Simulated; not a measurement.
## Run report: Cu, single-point calculation

- system: Cu (P2₁/m, 2 atoms in the cell)
- method: DFT PBE, scalar-relativistic, plane waves, PAW, no spin polarisation

The structure derives from a Materials Project entry. It belongs to a series of runs on one base structure; here: a random strain and shift of atoms, as far as a chosen symmetry allows. Figures and captions count atoms from 1; the log counts them from 0 in places.

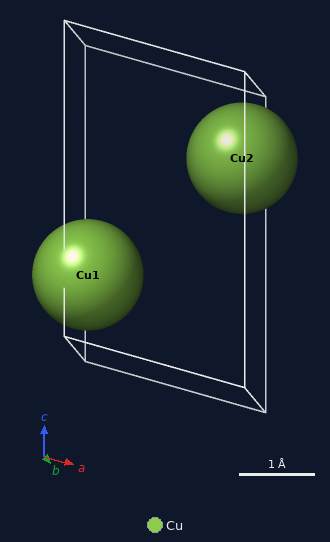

Fig. 1: The structure (spheres-only view of the cell of the calculation, set on other vectors, seen at an oblique angle; atoms are numbered from 1 in the order of the input).

**Results in brief**

| quantity | value |
| --- | --- |
| outcome | converged |
| space group (tolerance 0.01 Å) | P2₁/m (11) |
| electrons treated | 38 |
| free energy | −13249.7353 eV |
| Fermi energy | 14.211 eV |
| gap on the k-point mesh | none (metallic) |
| pressure | −1.64 GPa |
| largest force (length of the vector) | 2.036 eV/Å |
| hardware | 1 thread of an x86-64 CPU, shared host |
| wall time | 59 s |
| peak memory | 0.76 GiB |

**The input**
```yaml
crystal:
  lattice:
    - [1.2875486465, -4.0911017019, 0.0]
    - [1.242615575, 4.0773330622, 0.0]
    - [0.0, 0.0, 2.5893188077]
  atoms:
    - { symbol: Cu, position: [0.1011622893, 0.870110292, 0.25] }
    - { symbol: Cu, position: [0.8988377107, 0.129889708, 0.75] }
basis:
  ecutwfc: 420
kpoints:
  mp_grid: { grid: [16, 16, 14] }
hamiltonian:
  xc: pbe
scf:
  occupations: { method: gaussian, width: 0.1 }
output:
  forces: true
  stress: true
  eigenvalues: true
```

Run as:
```bash
dft run input.yaml --threads 1 --pin off --max-ram 1331MiB --backend cpu --events-out ev --progress --plain --runs-dir out
```

**What the program printed**
```
Engine: dft, x86_64-unknown-linux-gnu
Pseudopotentials: kind: paw
Pseudopotential: Cu, paw, valence charge 19, recommended cutoff 420 eV (normal), Cu.paw
Functional definition: PBE
  parameter kappa = 0.804
  parameter beta = 0.06672455060314922
  exchange = pbe_x(kappa = kappa, mu = beta*pi^2/3)
  correlation = pbe_c(beta = beta)
Crystal: 2 atoms, lattice volume = 26.757 Å³
Basis set: ecut = 420 eV, 531 PW (Γ), exchange–correlation on 60×60×36 points (8 copies of the dense FFT grid, shifted against one another)
Bands: 23, of which v1, the nominal top of the filled ones, is band 19 counted from 1 (18 counted from 0)
Symmetry: 4 space group operations
Space group: P21/m (ITA 11), of the structure as read, at distance tolerance 3.0e-5 Å
k-points: 1040 of 3584
Non-local potential: Cu, projectors of the file, l = 0: 3, l = 1: 2, l = 2: 3, l = 3: 1
PAW form: soft (Blöchl's): semilocal exchange-correlation on the pseudo side does not see the compensation charge
PAW one-centre angular grid: Cu, 590 points (default); XC on 64 Gauss nodes
Initial density: superposition of atomic densities (neutral atoms: chi_scale 0, normalization atom), corrected by the library's trained network
Initial wavefunctions: pseudopotential atomic-orbital guess
Functional: x = pbe(κ = 0.804, μ = 0.2195149727645171), c = pbe(β = 0.06672455060314922)
SCF iter   1: F=—  HF=-13249.735004 eV  |F-HF|=—  |Δ(HF+E_count)|=         —  Δρ=1.47e-3  dr2=1.82e-4  ethr=1.77e-3  ⟨swp⟩=5.2  Hψ=87928  notcnv=0
preconditioner: auto → Kerker (q_TF=auto, 2.893 Å⁻¹)  [metal: Δε(μ)=0.005 eV  Ē_g=9.644 eV  σ=0.100 eV  W_gap=0.03  n_scr=12 (ndim 8)  ℏωp=33.7 eV  f_vac=0.000  D(μ)=0.72/eV (n_scr^D=2)]
SCF iter   2: F=—  HF=-13249.735249 eV  |F-HF|=—  |Δ(HF+E_count)|=   2.45e-4  Δρ=7.81e-4  dr2=5.38e-5  ethr=4.79e-7  ⟨swp⟩=3.0  Hψ=58768  notcnv=0
SCF iter   3: F=—  HF=-13249.735301 eV  |F-HF|=—  |Δ(HF+E_count)|=   5.22e-5  Δρ=3.03e-4  dr2=1.31e-5  ethr=1.41e-7  ⟨swp⟩=2.0  Hψ=34966  notcnv=0
SCF iter   4: F=—  HF=-13249.735304 eV  |F-HF|=—  |Δ(HF+E_count)|=   3.41e-6  Δρ=1.07e-4  dr2=2.60e-6  ethr=3.46e-8  ⟨swp⟩=2.0  Hψ=34685  notcnv=0
SCF iter   5: F=—  HF=-13249.735305 eV  |F-HF|=—  |Δ(HF+E_count)|=   4.96e-7  Δρ=2.36e-5  dr2=1.90e-7  ethr=6.84e-9  ⟨swp⟩=2.2  Hψ=31816  notcnv=0
SCF iter   6: F=-13249.735305 eV  HF=-13249.735305 eV  |F-HF|=6.49e-9  |Δ(HF+E_count)|=   2.75e-8  Δρ=1.09e-5  dr2=3.20e-8  ethr=2.63e-10  ⟨swp⟩=4.4  Hψ=87548  notcnv=0
SCF 1 converged in 6 iterations: F = -13249.735305 eV  dr2 = 3.20e-8
  greatest PAW one-centre occupation: 1.000 electrons in one spin orbital (limit 2), on the Cu atom at site 1 (counted from 0), in its partial waves of l = 0
```

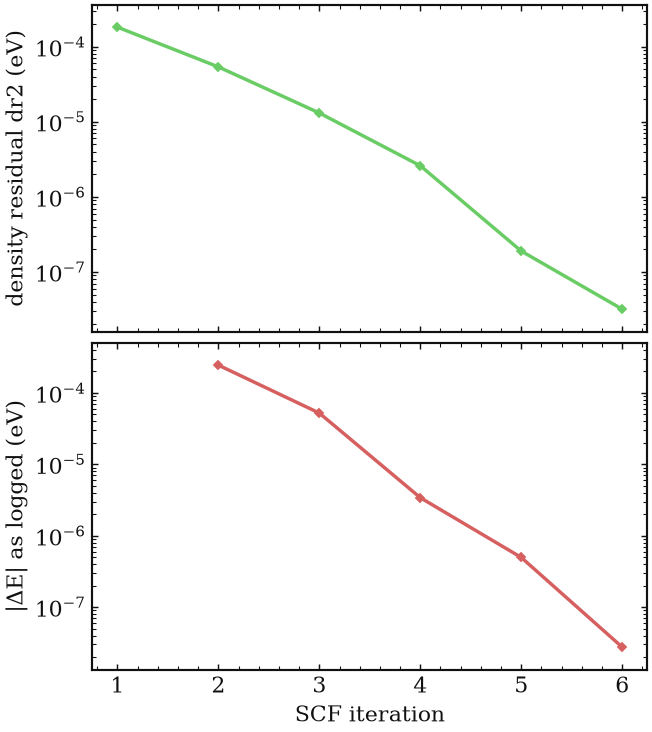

Fig. 2: Convergence of the self-consistent field: density residual dr2 and size of the energy change against the SCF iteration. The residual falls at every step.

```
SCF converged after 6 iterations
Free energy (F): -13249.735305 eV
Harris-Foulkes:  -13249.735305 eV  (|F-HF|=6.49e-9)
Internal energy: -13249.731735 eV  (E = F + TS)
E sigma→0 (E₀):  -13249.733520 eV
Entropy (-TS):   -0.003570 eV (-1.785 meV/atom)
Fermi energy:    14.210799 eV
--- Per-component energies (eV) ---
  E_band       = -805.341304
  E_kinetic    = 598.969756
  E_local      = -8719.609019  (includes V_loc(G=0)·N_el)
  E_nonlocal   = 783.598009
  E_hartree    = 3835.608162
  E_xc         = -177.600774
  E_vxc        = -229.073784  (∫ρ·V_xc dr)
  E_paw        = -3329.390623  (= ΣΔE_a)
  E_vpaw       = -910.446092  (= ΣTr[D̂ρ^β])
  E_aug_tail   = 0.000520  (compensation charges beyond the density's cutoff)
  E_ewald      = -6241.307767
  E_smearing   = -0.003570  (= −TS)
  E_closure    = -0.000000  (closes the sum)
  Σ components = -13249.735305   (vs F -13249.735305, Δ=0.00e0)
--- Forces (eV/Å), atoms counted from 1 ---
  atom   1  Cu    -0.05015724    -2.03534455     0.00000000
  atom   2  Cu     0.05015724     2.03534455     0.00000000
  max |Σ_I F_I| component: 0.00e0 eV/Å
--- Stress (GPa, compression-positive) ---
       -8.956219       1.304896      -0.000000
        1.304894       5.478415       0.000000
       -0.000000       0.000000      -1.451657
  P = ⅓ Tr σ = -1.6432 GPa (-16.432 kbar)
--- Band table (eV; the first three rows and the last of 1040) ---
  k-point 0: bands = ["-98.1135", "-98.0905", "-55.5789", "-55.4926", "-55.4395", "-55.4373", "-55.4125", "-55.3997", "5.7566", "9.7399", "10.6556", "10.7937", "11.2064", "11.9115", "12.0898", "12.4242", "12.5201", "12.6775", "13.0656", "14.4801", "18.6431", "27.6414", "31.3117"]
  k-point 1: bands = ["-98.1130", "-98.0906", "-55.5776", "-55.4960", "-55.4419", "-55.4372", "-55.4122", "-55.3997", "5.8776", "9.8076", "10.6735", "10.7995", "11.1882", "11.9439", "12.0802", "12.3552", "12.5654", "12.6676", "12.7736", "14.8906", "18.6920", "26.2643", "31.4598"]
  k-point 2: bands = ["-98.1116", "-98.0909", "-55.5741", "-55.5049", "-55.4484", "-55.4378", "-55.4112", "-55.3997", "6.2362", "9.9945", "10.7196", "10.8119", "11.1450", "12.0340", "12.0490", "12.2372", "12.2894", "12.6238", "12.6456", "15.7337", "18.8452", "23.8736", "31.8923"]
  k-point 1039: bands = ["-98.0982", "-98.0982", "-55.5645", "-55.5645", "-55.4542", "-55.4542", "-55.4026", "-55.4026", "9.7231", "9.7231", "10.9089", "10.9089", "12.0020", "12.0020", "12.4388", "12.4388", "12.7968", "12.7968", "13.5330", "13.5330", "17.3962", "17.3962", "31.2954"]
```

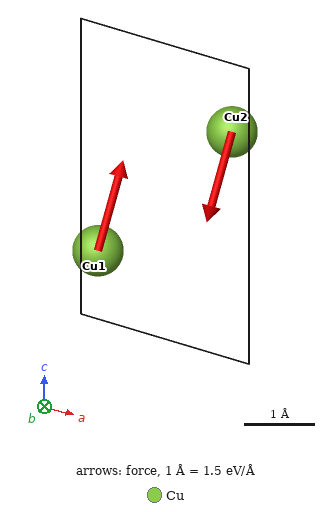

Fig. 3: Forces on the atoms as red arrows (ball-and-stick view of the cell of the calculation, set on other vectors, along the b axis; atoms are numbered from 1 in the order of the input). The largest act on Cu1, Cu2 (2.04 eV/Å). The geometry is not a stationary point of this energy.

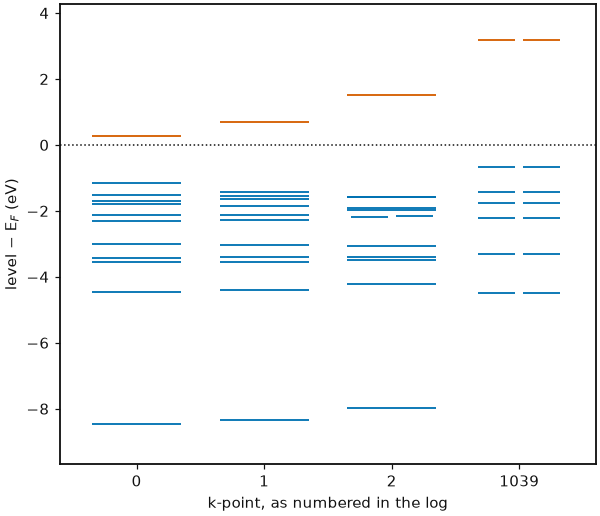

Fig. 4: Kohn–Sham levels near the Fermi level (dotted) at the few k-points that the log prints; levels within 0.02 eV of each other stand side by side. The system is metallic on the full mesh.
